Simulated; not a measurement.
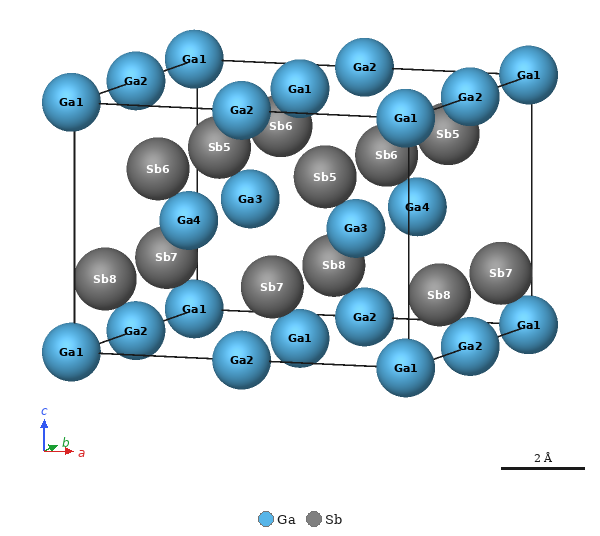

The input geometry of the first run (spheres-only view of the cell 2 times as large as that of the calculation, set on its symmetry axes, seen slightly off an axis; atoms are numbered from 1 in the order of the input). An atom can appear more than once, as a periodic image.

## Two runs on GaSb

System: GaSb (Cm, 8 atoms in the cell).
Method of the first run: DFT r2SCAN, scalar-relativistic, plane waves, PAW, no spin polarisation.

The structure derives from an entry of the Crystallography Open Database. Text and figures count atoms from 1; the logs count them from 0 in places.

**The input, the first run**
```yaml
crystal:
  lattice:
    - [6.1322969477, 0.0, 0.0]
    - [0.0, -6.1322969477, 0.0]
    - [0.0, 0.0, -6.1322969477]
  atoms:
    - { symbol: Ga, position: [-0.0092246907, -0.0092246907, 0.0] }
    - { symbol: Ga, position: [0.5, 0.5, 0.0] }
    - { symbol: Ga, position: [0.5, 0.0, 0.5] }
    - { symbol: Ga, position: [0.0, 0.5, 0.5] }
    - { symbol: Sb, position: [0.75, 0.75, 0.75] }
    - { symbol: Sb, position: [0.25, 0.25, 0.75] }
    - { symbol: Sb, position: [0.25, 0.75, 0.25] }
    - { symbol: Sb, position: [0.75, 0.25, 0.25] }
basis:
  ecutwfc: 500
kpoints:
  mp_grid: { grid: [6, 6, 6] }
hamiltonian:
  xc: r2scan
scf:
  occupations: { method: gaussian, width: 0.05 }
output:
  forces: true
  stress: true
  eigenvalues: true
```

Launched with:
```bash
dft run input.yaml --threads 1 --pin off --max-ram 2560MiB --backend cpu --events-out ev --progress --plain --runs-dir out
```

Hardware: 1 thread of Intel Xeon (Granite Rapids), 32 GiB of memory available, shared host.

**Output, shortened to warnings, some set-up lines, iterations and results (the first run)**
```
Basis set: ecut = 500 eV, 5887 PW (Γ), exchange–correlation on 180×180×180 points (64 copies of the dense FFT grid, shifted against one another)
Symmetry: 2 space group operations
k-points: 68 of 216 (time reversal used)
Initial density: superposition of atomic densities (neutral atoms: chi_scale 0, normalization atom), corrected by the library's trained network
[...]
SCF iter   1: F=—  HF=-41159.409074 eV  |F-HF|=—  |Δ(HF+E_count)|=         —  Δρ=7.70e-3  dr2=5.91e-2  dr2_τ=1.25e-2  ethr=1.77e-3  ⟨swp⟩=7.0  Hψ=18003  notcnv=0  defer=18
SCF iter   2: F=—  HF=-41159.437405 eV  |F-HF|=—  |Δ(HF+E_count)|=   2.83e-2  Δρ=2.12e-3  dr2=4.95e-3  dr2_τ=1.59e-4  ethr=5.28e-5  ⟨swp⟩=2.0  Hψ=8178  notcnv=0  defer=458
SCF iter   3: F=—  HF=-41159.436310 eV  |F-HF|=—  |Δ(HF+E_count)|=   1.09e-3  Δρ=1.72e-3  dr2=2.75e-3  dr2_τ=2.99e-5  ethr=4.42e-6  ⟨swp⟩=2.0  Hψ=5566  notcnv=0  defer=322
SCF iter   4: F=—  HF=-41159.436547 eV  |F-HF|=—  |Δ(HF+E_count)|=   2.36e-4  Δρ=4.90e-4  dr2=2.59e-4  dr2_τ=4.30e-6  ethr=2.46e-6  ⟨swp⟩=1.9  Hψ=4281  notcnv=0  defer=322
SCF iter   5: F=—  HF=-41159.436588 eV  |F-HF|=—  |Δ(HF+E_count)|=   4.12e-5  Δρ=7.43e-5  dr2=1.16e-5  dr2_τ=6.85e-8  ethr=2.31e-7  ⟨swp⟩=2.0  Hψ=5244  notcnv=0  defer=322
SCF iter   6: F=—  HF=-41159.436569 eV  |F-HF|=—  |Δ(HF+E_count)|=   1.93e-5  Δρ=1.12e-5  dr2=4.57e-7  dr2_τ=3.16e-9  ethr=1.04e-8  ⟨swp⟩=2.0  Hψ=6187  notcnv=0  defer=322
SCF iter   7: F=—  HF=-41159.436569 eV  |F-HF|=—  |Δ(HF+E_count)|=   1.83e-7  Δρ=5.73e-6  dr2=6.27e-8  dr2_τ=8.04e-10  ethr=8.93e-11  ⟨swp⟩=10.5  Hψ=21363  notcnv=0
SCF iter   8: F=-41159.436569 eV  HF=-41159.436569 eV  |F-HF|=7.04e-9  |Δ(HF+E_count)|=   4.11e-8  Δρ=2.28e-6  dr2=8.24e-9  dr2_τ=1.58e-10  ethr=5.60e-11  ⟨swp⟩=4.2  Hψ=14369 …
SCF 1 converged in 8 iterations: F = -41159.436569 eV  dr2 = 8.24e-9
SCF converged after 8 iterations
Free energy (F): -41159.436569 eV
Harris-Foulkes:  -41159.436569 eV  (|F-HF|=7.04e-9)
Internal energy: -41159.436569 eV  (E = F + TS)
E sigma→0 (E₀):  -41159.436569 eV
Fermi energy:    7.665294 eV
--- Per-component energies (eV) ---
  E_band       = -1127.332134
  E_kinetic    = 1285.494719
  E_local      = -15706.982683  (includes V_loc(G=0)·N_el)
  E_nonlocal   = 3160.823718
  E_hartree    = 7236.004391
  E_xc         = -756.945446
  E_vxc        = -646.558593  (∫ρ·V_xc dr)
  E_paw        = -26425.901473  (= ΣΔE_a)
  E_vpaw       = -3732.381371  (= ΣTr[D̂ρ^β])
  E_aug_tail   = -0.000150  (compensation charges beyond the density's cutoff)
  E_vtau       = 40.261545  (kinetic-family band-sum trace: ∫τ·v_τ [+ j·A + Jᵃ·Aᵃ] dr)
  E_ewald      = -9951.341513
  E_core_change = -0.588132  (= ΣΔE_core)
  E_smearing   = -0.000000  (= −TS)
  E_closure    = 0.000000  (closes the sum)
  Σ components = -41159.436569   (vs F -41159.436569, Δ=0.00e0)
--- Forces (eV/Å), atoms counted from 1 ---
  atom   1  Ga     0.45859631    -0.45859631    -0.06535563
  atom   2  Ga    -0.04066065     0.04066065     0.00128876
  atom   3  Ga    -0.04059510    -0.08383095    -0.00050175
  atom   4  Ga     0.08383095     0.04059510    -0.00050175
  atom   5  Sb    -0.22764172     0.22764172     0.21109573
  atom   6  Sb    -0.18551235     0.18551235    -0.15683615
  atom   7  Sb    -0.02837259     0.01964846     0.00540584
  atom   8  Sb    -0.01964846     0.02837259     0.00540584
  max |Σ_I F_I| component: 3.61e-6 eV/Å
--- Stress (GPa, compression-positive) ---
        0.029163      -0.043440      -0.268954
       -0.043440       0.029163       0.268954
       -0.268954       0.268954       0.056016
  P = ⅓ Tr σ = 0.0381 GPa (0.381 kbar)
```

The second run used a changed input.

**The two runs side by side**

```csv
quantity,the first run,the second run
outcome,converged,converged
free energy per atom (eV),−5144.9296,−5144.9310
gap on the mesh (eV),0.35,0.37
pressure (GPa),0.04,0.02
largest force (eV/Å),0.652,0.487
SCF iterations,8,8
irreducible k-points,68,68
plane waves at Γ,5887,5887
wall time (shared host),81 s,79 s
```

What was changed in the input?

The change (lines with − go, lines with + come):
```diff
-    - { symbol: Ga, position: [-0.0092246907, -0.0092246907, 0.0] }
+    - { symbol: Ga, position: [0.006918518, 0.006918518, 0.0] }
```

With the same functional and potentials, the second run lies 1.4 meV per atom lower. The largest force goes from 0.652 to 0.487 eV/Å. The number of SCF iterations is the same.

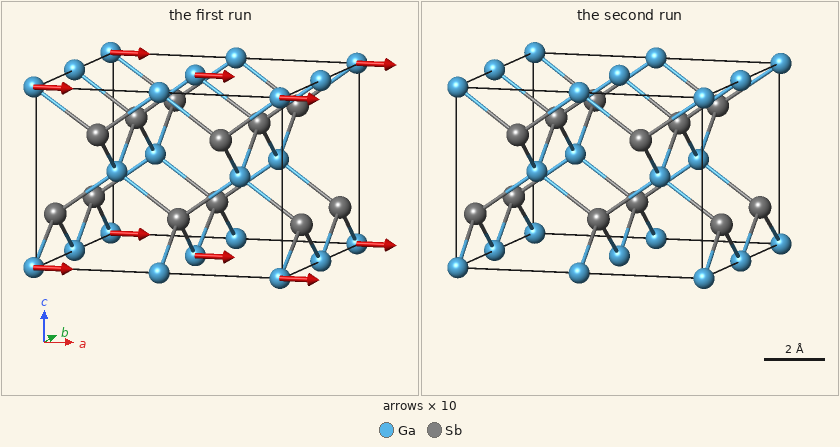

The two input geometries at one scale (ball-and-stick view of the cell 2 times as large as that of the calculation, set on its symmetry axes, seen slightly off an axis). The red arrows on the first give the shifts of the atoms relative to the cell, magnified 10 times. The atom that moves furthest is a Ga atom (0.14 Å). Sb stays in place. The lattice vectors keep their values. Among the contacts that change: Ga–Sb 2.721 → 2.607 Å, Ga–Sb 2.590 → 2.705 Å.

**Output, shortened to warnings, some set-up lines, iterations and results (the second run)**
```
Basis set: ecut = 500 eV, 5887 PW (Γ), exchange–correlation on 180×180×180 points (64 copies of the dense FFT grid, shifted against one another)
Symmetry: 2 space group operations
k-points: 68 of 216 (time reversal used)
Initial density: superposition of atomic densities (neutral atoms: chi_scale 0, normalization atom), corrected by the library's trained network
[...]
SCF iter   1: F=—  HF=-41159.420468 eV  |F-HF|=—  |Δ(HF+E_count)|=         —  Δρ=7.70e-3  dr2=5.92e-2  dr2_τ=1.25e-2  ethr=1.77e-3  ⟨swp⟩=6.7  Hψ=17798  notcnv=0  defer=19
SCF iter   2: F=—  HF=-41159.448760 eV  |F-HF|=—  |Δ(HF+E_count)|=   2.83e-2  Δρ=2.12e-3  dr2=4.94e-3  dr2_τ=1.59e-4  ethr=5.29e-5  ⟨swp⟩=2.0  Hψ=8178  notcnv=0  defer=458
SCF iter   3: F=—  HF=-41159.447651 eV  |F-HF|=—  |Δ(HF+E_count)|=   1.11e-3  Δρ=1.72e-3  dr2=2.75e-3  dr2_τ=2.99e-5  ethr=4.41e-6  ⟨swp⟩=2.0  Hψ=5566  notcnv=0  defer=322
SCF iter   4: F=—  HF=-41159.447885 eV  |F-HF|=—  |Δ(HF+E_count)|=   2.34e-4  Δρ=4.87e-4  dr2=2.57e-4  dr2_τ=4.27e-6  ethr=2.46e-6  ⟨swp⟩=1.9  Hψ=4282  notcnv=0  defer=322
SCF iter   5: F=—  HF=-41159.447924 eV  |F-HF|=—  |Δ(HF+E_count)|=   3.85e-5  Δρ=7.35e-5  dr2=1.15e-5  dr2_τ=6.82e-8  ethr=2.29e-7  ⟨swp⟩=2.0  Hψ=5243  notcnv=0  defer=322
SCF iter   6: F=—  HF=-41159.447907 eV  |F-HF|=—  |Δ(HF+E_count)|=   1.65e-5  Δρ=1.10e-5  dr2=4.43e-7  dr2_τ=3.04e-9  ethr=1.03e-8  ⟨swp⟩=2.1  Hψ=5992  notcnv=0  defer=322
SCF iter   7: F=—  HF=-41159.447907 eV  |F-HF|=—  |Δ(HF+E_count)|=   1.85e-7  Δρ=5.33e-6  dr2=5.31e-8  dr2_τ=7.16e-10  ethr=8.93e-11  ⟨swp⟩=10.5  Hψ=21246  notcnv=0
SCF iter   8: F=-41159.447907 eV  HF=-41159.447907 eV  |F-HF|=1.08e-8  |Δ(HF+E_count)|=   3.09e-8  Δρ=2.25e-6  dr2=8.32e-9  dr2_τ=1.46e-10  ethr=4.74e-11  ⟨swp⟩=4.1  Hψ=14478 …
SCF 1 converged in 8 iterations: F = -41159.447907 eV  dr2 = 8.32e-9
SCF converged after 8 iterations
Free energy (F): -41159.447907 eV
Harris-Foulkes:  -41159.447907 eV  (|F-HF|=1.08e-8)
Internal energy: -41159.447907 eV  (E = F + TS)
E sigma→0 (E₀):  -41159.447907 eV
Fermi energy:    7.657393 eV
--- Per-component energies (eV) ---
  E_band       = -1127.271746
  E_kinetic    = 1285.478877
  E_local      = -15706.117361  (includes V_loc(G=0)·N_el)
  E_nonlocal   = 3160.831285
  E_hartree    = 7235.615626
  E_xc         = -756.937302
  E_vxc        = -646.547030  (∫ρ·V_xc dr)
  E_paw        = -26425.917716  (= ΣΔE_a)
  E_vpaw       = -3732.410717  (= ΣTr[D̂ρ^β])
  E_aug_tail   = -0.000148  (compensation charges beyond the density's cutoff)
  E_vtau       = 40.260364  (kinetic-family band-sum trace: ∫τ·v_τ [+ j·A + Jᵃ·Aᵃ] dr)
  E_ewald      = -9951.813037
  E_core_change = -0.588132  (= ΣΔE_core)
  E_smearing   = -0.000000  (= −TS)
  E_closure    = 0.000000  (closes the sum)
  Σ components = -41159.447907   (vs F -41159.447907, Δ=0.00e0)
--- Forces (eV/Å), atoms counted from 1 ---
  atom   1  Ga    -0.34328244     0.34328244    -0.03672251
  atom   2  Ga     0.03046734    -0.03046734     0.00072699
  atom   3  Ga     0.03043967     0.06289070    -0.00028316
  atom   4  Ga    -0.06289070    -0.03043967    -0.00028316
  atom   5  Sb     0.14281833    -0.14281833    -0.12204356
  atom   6  Sb     0.16650581    -0.16650581     0.15251391
  atom   7  Sb     0.01551456    -0.02043146     0.00304695
  atom   8  Sb     0.02043146    -0.01551456     0.00304695
  max |Σ_I F_I| component: 4.02e-6 eV/Å
--- Stress (GPa, compression-positive) ---
        0.017177      -0.024452       0.201086
       -0.024452       0.017177      -0.201086
        0.201086      -0.201086       0.032219
  P = ⅓ Tr σ = 0.0222 GPa (0.222 kbar)
```
